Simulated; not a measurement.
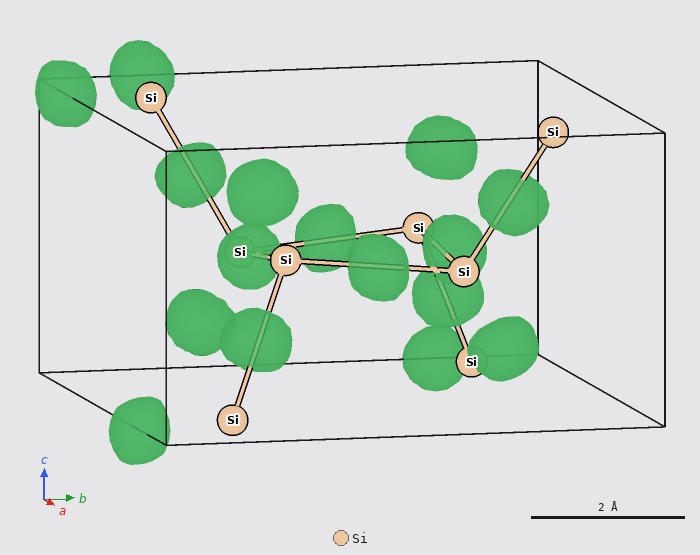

Si. Isosurface of the electron localisation function at 0.9 (green), seen slightly off an axis. Only the valence region is drawn (cores and ρ < 0.01 e/Å³ removed). Sticks mark near contacts.

Space group I-42m; a structure from a database of computed crystals, not necessarily the ambient phase; changed on purpose from its base cell (mode 4 frozen in at -0.117 Å, equal normal strain along x, y and z +0.0083); not relaxed (largest force 0.3 eV/Å); computed pressure about −2 GPa in this cell; PAW files of the earlier set (soft_1).

The calculation used DFT PBE, scalar-relativistic, plane waves, PAW.

Core electrons are frozen (PAW), and the valence fields are smoothed inside the atomic spheres.

Input file:

```
crystal:
  lattice:
    - [-3.3733515583, 3.3733515583, 1.9464404495]
    - [3.3733515583, -3.3733515583, 1.9464404495]
    - [3.3733515583, 3.3733515583, -1.9464404495]
  atoms:
    - { symbol: Si, position: [0.1483061898, 0.1483061898, 0.3572210152] }
    - { symbol: Si, position: [0.7910851746, 0.7910851746, 0.6427789848] }
    - { symbol: Si, position: [0.2089148254, 0.8516938102, 0.0] }
    - { symbol: Si, position: [0.8516938102, 0.2089148254, 0.0] }
basis:
  ecutwfc: 420
kpoints:
  mp_grid: { grid: [10, 10, 10] }
hamiltonian:
  xc: pbe
  pseudopotentials: { kind: paw, paw: { folder: soft_1 } }
scf:
  occupations: { method: gaussian, width: 0.05 }
output:
  forces: true
  stress: true
  eigenvalues: true
  write_density: true
  write_potential: true
  elf: true
  volumetric_format: npy
```

Command:

```sh
dft run input.yaml --threads 1 --pin off --max-ram 2048MiB --backend cpu --events-out ev --progress --plain --runs-dir out
```

Below, planes, directions and counts refer to the conventional cell (a = 6.75 Å, b = 6.75 Å, c = 3.89 Å, α = 90.00°, β = 90.00°, γ = 90.00°).

What do the ELF domains correspond to?

Answer. The ELF exceeds this value in 16 regions between bonded Si–Si atoms (shared pairs), counted in one cell of 8 atoms. Any copies at cell faces, edges or corners count once. Profiles from the grid: Si–Si (2.38 Å): the ELF peaks at about 0.95 between the atoms, as expected for localised, covalent bonding. Si–Si (2.42 Å): the ELF peaks at about 0.95 between the atoms: a shared electron pair.

Does the calculation make it a metal, or give it a gap?

Answer. It is gapped, with a Kohn–Sham gap of 0.35 eV on the k-point mesh (the band edges may lie off the mesh, which would make the gap smaller).

Time and hardware: the PBE single point behind this (4 atoms in its input) took 12 s of wall time on one thread of Intel Xeon Platinum 8488C (Sapphire Rapids), with a peak memory of 0.46 GiB. The host was shared, so the time is rough. The program was a development build.
